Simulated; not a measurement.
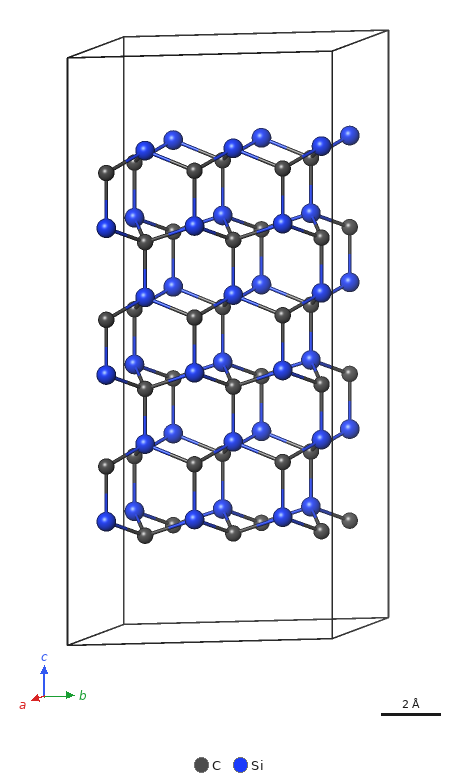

**Figure 1.** The structure (ball-and-stick view of the 2 × 3 repeat of the cell, with the vacuum cut short, seen slightly off an axis). An atom can appear more than once, as a periodic image. Near neighbours in the periodic cell (some may lie outside the picture): C has 3 Si at 1.89 Å; Si has 4 C at 1.89 to 1.91 Å; C has 4 Si at 1.89 to 1.91 Å; Si has 3 C at 1.89 Å.

## SiC: single-point calculation (part 1 of 2)

System: SiC (slab, 12 atoms in the cell).
Method: DFT PBE, scalar-relativistic, plane waves, PAW, no spin polarisation.

The structure derives from an entry of the Crystallography Open Database. It belongs to a series of runs on one base structure; here: (0 0 1) slab cut from the bulk. Figures and captions count atoms from 1; the log counts them from 0 in places.

**The program's output**
```
Engine: dft, x86_64-unknown-linux-gnu
Pseudopotentials: kind: paw
Pseudopotential: C, paw, valence charge 4, recommended cutoff 420 eV (normal), C.paw
Pseudopotential: Si, paw, valence charge 4, recommended cutoff 420 eV (normal), Si.paw
Functional definition: PBE
  parameter kappa = 0.804
  parameter beta = 0.06672455060314922
  exchange = pbe_x(kappa = kappa, mu = beta*pi^2/3)
  correlation = pbe_c(beta = beta)
Crystal: 12 atoms, lattice volume = 234.401 Å³
Basis set: ecut = 420 eV, 4583 PW (Γ), exchange–correlation on 48×48×384 points (8 copies of the dense FFT grid, shifted against one another)
Bands: 36, of which v1, the nominal top of the filled ones, is band 24 counted from 1 (23 counted from 0)
Symmetry: 6 space group operations
Space group: P3m1 (ITA 156), of the structure as read, at distance tolerance 6.2e-5 Å
k-points: 12 of 81 (time reversal used)
Non-local potential: C, projectors of the file, l = 0: 2, l = 1: 2, l = 2: 1
Non-local potential: Si, projectors of the file, l = 0: 2, l = 1: 2, l = 2: 2
PAW form: soft (Blöchl's): semilocal exchange-correlation on the pseudo side does not see the compensation charge
PAW one-centre angular grid: C, 110 points (default); XC on 64 Gauss nodes
PAW one-centre angular grid: Si, 110 points (default); XC on 64 Gauss nodes
Initial density: superposition of atomic densities (neutral atoms: chi_scale 0, normalization atom), corrected by the library's trained network
Initial wavefunctions: pseudopotential atomic-orbital guess
Functional: x = pbe(κ = 0.804, μ = 0.2195149727645171), c = pbe(β = 0.06672455060314922)
SCF iter   1: F=—  HF=-5319.099575 eV  |F-HF|=—  |Δ(HF+E_count)|=         —  Δρ=2.95e-2  dr2=6.72e1  ethr=1.77e-3  p=0.153 e·Å  D=1.18e-1 V/Å  ΔV_dip=-3.34 eV  dr2_dipole=7.30e1  V_vac-E_F(+/−)=4.06/7.40 eV  ⟨swp⟩=8.3  Hψ=2705  notcnv=0  defer=42
efield: sawtooth ramp at fractional position 0.9800 (placed from the atoms, in the widest stretch of the axis that holds none; the zero of the levels goes with the place), width 0.0400; the density the first Hamiltonian is built on has a dipole p = 0.153 e·Å; the dipole correction subtracts the counter field D = 1.18e-1 V/Å, which shifts the + side's vacuum level by -3.34 eV against the − side's; the planar-averaged density in the ramp window peaks in size at 9.3e-5 e/Å³
preconditioner: auto → LDOS  [insulator: Δε(μ)=0.184 eV  Ē_g=11.066 eV  σ=0.050 eV  W_gap=0.53  n_scr=18 (ndim 8)  ℏωp=16.8 eV  f_vac=0.401  D(μ)=5.55/eV (n_scr^D=18)  ε∞_Penn≈3.3  β→1.0]
SCF iter   2: F=—  HF=-5445.705774 eV  |F-HF|=—  |Δ(HF+E_count)|=    1.27e2  Δρ=1.85e-1  dr2=5.32e3  ethr=1.77e-3  p=-1.256 e·Å  D=-9.69e-1 V/Å  ΔV_dip=27.44 eV  dr2_dipole=3.79e3  V_vac-E_F(+/−)=27.58/0.13 eV  ⟨swp⟩=12.2  Hψ=2101  notcnv=0  defer=97  recentre
SCF iter   3: F=—  HF=-5318.961752 eV  |F-HF|=—  |Δ(HF+E_count)|=    1.27e2  Δρ=2.58e-2  dr2=4.87e1  ethr=1.77e-3  p=0.064 e·Å  D=4.96e-2 V/Å  ΔV_dip=-1.40 eV  dr2_dipole=5.15e1  V_vac-E_F(+/−)=5.74/7.14 eV  ⟨swp⟩=5.7  Hψ=1907  notcnv=0  defer=69
SCF iter   4: F=—  HF=-5318.589902 eV  |F-HF|=—  |Δ(HF+E_count)|=   3.72e-1  Δρ=3.03e-3  dr2=2.30e-1  ethr=1.77e-3  p=0.096 e·Å  D=7.43e-2 V/Å  ΔV_dip=-2.10 eV  dr2_dipole=2.20e-2  V_vac-E_F(+/−)=5.00/7.10 eV  ⟨swp⟩=2.4  Hψ=568  notcnv=0  defer=67
SCF iter   5: F=—  HF=-5318.613765 eV  |F-HF|=—  |Δ(HF+E_count)|=   2.39e-2  Δρ=1.68e-2  dr2=2.25e1  ethr=4.80e-4  p=0.094 e·Å  D=7.27e-2 V/Å  ΔV_dip=-2.06 eV  dr2_dipole=2.38e1  V_vac-E_F(+/−)=4.80/6.86 eV  ⟨swp⟩=3.6  Hψ=679  notcnv=0  defer=63  recentre
SCF iter   6: F=—  HF=-5318.579144 eV  |F-HF|=—  |Δ(HF+E_count)|=   3.46e-2  Δρ=6.28e-3  dr2=2.42e0  ethr=4.80e-4  p=0.084 e·Å  D=6.51e-2 V/Å  ΔV_dip=-1.84 eV  dr2_dipole=2.42e0  V_vac-E_F(+/−)=4.93/6.77 eV  ⟨swp⟩=1.3  Hψ=384  notcnv=0  defer=63
SCF iter   7: F=—  HF=-5318.743127 eV  |F-HF|=—  |Δ(HF+E_count)|=   1.64e-1  Δρ=2.61e-2  dr2=5.81e1  ethr=4.80e-4  p=0.098 e·Å  D=7.58e-2 V/Å  ΔV_dip=-2.15 eV  dr2_dipole=6.15e1  V_vac-E_F(+/−)=4.63/6.77 eV  ⟨swp⟩=2.5  Hψ=435  notcnv=0  defer=64  recentre
SCF iter   8: F=—  HF=-5318.590290 eV  |F-HF|=—  |Δ(HF+E_count)|=   1.53e-1  Δρ=1.27e-2  dr2=1.37e1  ethr=4.80e-4  p=0.087 e·Å  D=6.72e-2 V/Å  ΔV_dip=-1.90 eV  dr2_dipole=1.45e1  V_vac-E_F(+/−)=4.71/6.62 eV  ⟨swp⟩=2.0  Hψ=512  notcnv=0  defer=63
SCF iter   9: F=—  HF=-5318.565715 eV  |F-HF|=—  |Δ(HF+E_count)|=   2.46e-2  Δρ=1.75e-3  dr2=1.51e-1  ethr=4.80e-4  p=0.081 e·Å  D=6.23e-2 V/Å  ΔV_dip=-1.76 eV  dr2_dipole=1.27e-1  V_vac-E_F(+/−)=4.73/6.50 eV  ⟨swp⟩=1.3  Hψ=417  notcnv=0  defer=63
SCF iter  10: F=—  HF=-5318.588840 eV  |F-HF|=—  |Δ(HF+E_count)|=   2.31e-2  Δρ=1.30e-2  dr2=1.45e1  ethr=3.15e-4  p=0.093 e·Å  D=7.20e-2 V/Å  ΔV_dip=-2.04 eV  dr2_dipole=1.54e1  V_vac-E_F(+/−)=4.55/6.59 eV  ⟨swp⟩=1.8  Hψ=416  notcnv=0  defer=63  recentre
SCF iter  11: F=—  HF=-5318.564312 eV  |F-HF|=—  |Δ(HF+E_count)|=   2.45e-2  Δρ=1.46e-3  dr2=1.29e-1  ethr=3.15e-4  p=0.087 e·Å  D=6.75e-2 V/Å  ΔV_dip=-1.91 eV  dr2_dipole=1.38e-1  V_vac-E_F(+/−)=4.60/6.51 eV  ⟨swp⟩=1.3  Hψ=373  notcnv=0  defer=63
SCF iter  12: F=—  HF=-5318.564622 eV  |F-HF|=—  |Δ(HF+E_count)|=   3.10e-4  Δρ=1.59e-3  dr2=2.02e-1  ethr=2.69e-4  p=0.088 e·Å  D=6.77e-2 V/Å  ΔV_dip=-1.92 eV  dr2_dipole=2.15e-1  V_vac-E_F(+/−)=4.59/6.51 eV  ⟨swp⟩=1.3  Hψ=435  notcnv=0  defer=63
SCF iter  13: F=—  HF=-5318.564468 eV  |F-HF|=—  |Δ(HF+E_count)|=   1.54e-4  Δρ=1.04e-3  dr2=9.91e-2  ethr=2.69e-4  p=0.088 e·Å  D=6.82e-2 V/Å  ΔV_dip=-1.93 eV  dr2_dipole=1.04e-1  V_vac-E_F(+/−)=4.59/6.52 eV  ⟨swp⟩=1.2  Hψ=371  notcnv=0  defer=63
SCF iter  14: F=—  HF=-5318.564275 eV  |F-HF|=—  |Δ(HF+E_count)|=   1.93e-4  Δρ=2.04e-4  dr2=4.45e-3  ethr=2.06e-4  p=0.089 e·Å  D=6.86e-2 V/Å  ΔV_dip=-1.94 eV  dr2_dipole=4.19e-3  V_vac-E_F(+/−)=4.58/6.52 eV  ⟨swp⟩=1.0  Hψ=369  notcnv=0  defer=63
SCF iter  15: F=—  HF=-5318.564238 eV  |F-HF|=—  |Δ(HF+E_count)|=   3.73e-5  Δρ=2.41e-4  dr2=2.59e-3  ethr=9.27e-6  p=0.089 e·Å  D=6.87e-2 V/Å  ΔV_dip=-1.94 eV  dr2_dipole=2.89e-3  V_vac-E_F(+/−)=4.57/6.52 eV  ⟨swp⟩=1.3  Hψ=395  notcnv=0  defer=63
SCF iter  16: F=—  HF=-5318.564240 eV  |F-HF|=—  |Δ(HF+E_count)|=   2.19e-6  Δρ=1.37e-4  dr2=5.94e-4  ethr=5.40e-6  p=0.089 e·Å  D=6.86e-2 V/Å  ΔV_dip=-1.94 eV  dr2_dipole=6.66e-4  V_vac-E_F(+/−)=4.57/6.51 eV  ⟨swp⟩=1.0  Hψ=369  notcnv=0  defer=63
SCF iter  17: F=—  HF=-5318.564237 eV  |F-HF|=—  |Δ(HF+E_count)|=   3.06e-6  Δρ=5.01e-5  dr2=8.63e-5  ethr=1.24e-6  p=0.089 e·Å  D=6.84e-2 V/Å  ΔV_dip=-1.94 eV  dr2_dipole=9.33e-5  V_vac-E_F(+/−)=4.57/6.51 eV  ⟨swp⟩=1.3  Hψ=415  notcnv=0  defer=63
SCF iter  18: F=—  HF=-5318.564295 eV  |F-HF|=—  |Δ(HF+E_count)|=   5.82e-5  Δρ=1.53e-5  dr2=9.58e-7  ethr=1.80e-7  p=0.089 e·Å  D=6.83e-2 V/Å  ΔV_dip=-1.93 eV  dr2_dipole=1.78e-7  V_vac-E_F(+/−)=4.58/6.51 eV  ⟨swp⟩=1.6  Hψ=493  notcnv=0  defer=63
SCF iter  19: F=—  HF=-5318.564296 eV  |F-HF|=—  |Δ(HF+E_count)|=   3.38e-7  Δρ=1.16e-5  dr2=1.07e-6  ethr=2.00e-9  p=0.089 e·Å  D=6.83e-2 V/Å  ΔV_dip=-1.93 eV  dr2_dipole=5.26e-7  V_vac-E_F(+/−)=4.58/6.51 eV  ⟨swp⟩=2.7  Hψ=673  notcnv=0  defer=63
SCF iter  20: F=—  HF=-5318.564296 eV  |F-HF|=—  |Δ(HF+E_count)|=   1.08e-7  Δρ=7.16e-6  dr2=2.40e-7  ethr=2.00e-9  p=0.089 e·Å  D=6.83e-2 V/Å  ΔV_dip=-1.93 eV  dr2_dipole=2.16e-8  V_vac-E_F(+/−)=4.58/6.51 eV  ⟨swp⟩=2.2  Hψ=512  notcnv=0  defer=63
SCF iter  21: F=—  HF=-5318.564296 eV  |F-HF|=—  |Δ(HF+E_count)|=   3.58e-8  Δρ=5.35e-6  dr2=8.44e-7  ethr=2.08e-10  p=0.089 e·Å  D=6.83e-2 V/Å  ΔV_dip=-1.93 eV  dr2_dipole=8.90e-7  V_vac-E_F(+/−)=4.58/6.51 eV  ⟨swp⟩=27.0  Hψ=4713  notcnv=0  recentre
SCF iter  22: F=-5318.564296 eV  HF=-5318.564296 eV  |F-HF|=1.10e-7  |Δ(HF+E_count)|=   1.69e-8  Δρ=2.30e-6  dr2=6.75e-8  ethr=2.08e-10  p=0.089 e·Å  D=6.83e-2 V/Å  ΔV_dip=-1.93 eV  dr2_dipole=6.13e-8  V_vac-E_F(+/−)=4.58/6.51 eV  ⟨swp⟩=11.8  Hψ=3405  notcnv=0
SCF 1 converged in 22 iterations: F = -5318.564296 eV  dr2 = 6.75e-8
  greatest PAW one-centre occupation: 0.662 electrons in one spin orbital (limit 2), on the C atom at site 0 (counted from 0), in its partial waves of l = 0
```

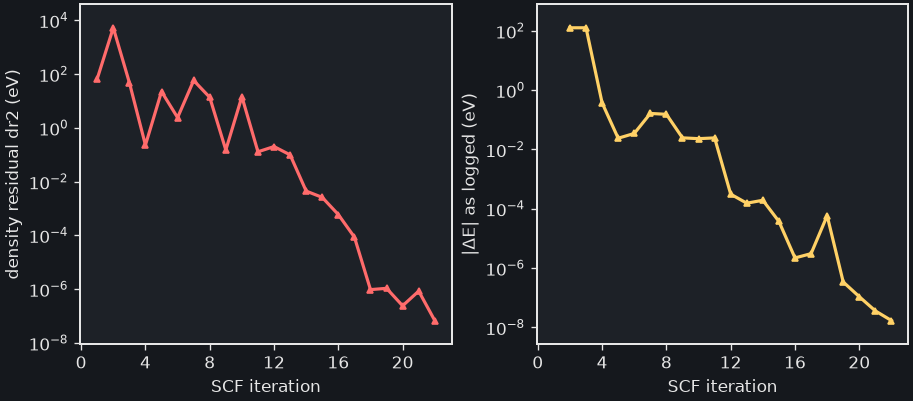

**Figure 2.** Convergence of the self-consistent field: density residual dr2 and size of the energy change against the SCF iteration. The residual falls unevenly and jumps up by a factor of two or more 5 times on the way down.

```
WARN: The output density's exchange-correlation potential varies sharply where the density is thin. Do not read a vacuum level from v_tot or v_xc, or from such a field of the output density. On a cell that repeats whose density bears no net charge and no dipole along the vacuum's axis use v_es (v_loc + v_h of the components); under efield.dipole_correction with no amplitude use v_es + v_field, which holds any external_charges[].barrier, or the levels of the report's work_function block, which leave it out; under a non-zero efield.amplitude the vacuum is tilted and has no level; on a cell that repeats and bears such a dipole with no correction it is tilted too, and efield.dipole_correction with no amplitude gives each side of its ramp a level where efield: is served; in a cell that repeats whose density bears a net charge (total_charge, or a fill off its count) it is curved and has none; of a slab under crystal.periodic whose density bears no net charge use v_es, which has a level on each side, short of where the two are joined; of another it falls or rises all the way out and has none; of a slab beside external_charges read slab_vacuum_level instead, which it has where they leave it neutral. The grid or the basis barely resolves most such structure, and the values can differ between equally converged runs; as a rule a tighter scf.convergence.dr2_threshold does not remove it. Where the density itself ripples (under the LDA too) a higher basis.ecutwfc lessens it. The files hold the spikes' plane waves up to the density's cutoff. Files: v_tot_of_output_density and the like, and their columns of v_z.tsv (output.write_potential); v_xc_of_output_density and the like, and their columns of v_comp_z.tsv (output.write_potential_components). Measured: with its Gaussian average of σ = 0.25 Å subtracted twice, the exchange-correlation potential is over 0.1 eV at 21 of the grid points where the equally averaged density (valence and model cores) is under 1e-3 e/Å³, and 0.356 eV at the most among them, at an averaged density of 3.8e-7 e/Å³. The input density's (outcome.potential() and, of a run that writes arrays, v_tot and v_xc) is over 0.1 eV, so measured, at 1 points of its own thin density, 0.109 eV at the most. See output.write_potential in the manual, Limitations
SCF converged after 22 iterations
Free energy (F): -5318.564296 eV
Harris-Foulkes:  -5318.564296 eV  (|F-HF|=1.10e-7)
Internal energy: -5318.543463 eV  (E = F + TS)
E sigma→0 (E₀):  -5318.553879 eV
Entropy (-TS):   -0.020833 eV (-1.736 meV/atom)
Fermi energy:    2.918449 eV
Dipole field:    D = 0.068638 V/Å  (p = 0.088913 e·Å, saw-weighted, corrected)
Work function:   Φ+ = 4.5727 eV   Φ− = 6.5162 eV
```

Run time: the PBE single point behind this (12 atoms in its input) took 16 s on one thread of Intel Xeon Platinum 8488C (Sapphire Rapids), with a peak memory of 0.49 GiB. Command: `dft run input.yaml --threads 1 --pin off --max-ram 2560MiB --backend cpu --events-out ev --progress --plain --runs-dir out`. The host was shared, and the program was a development build.
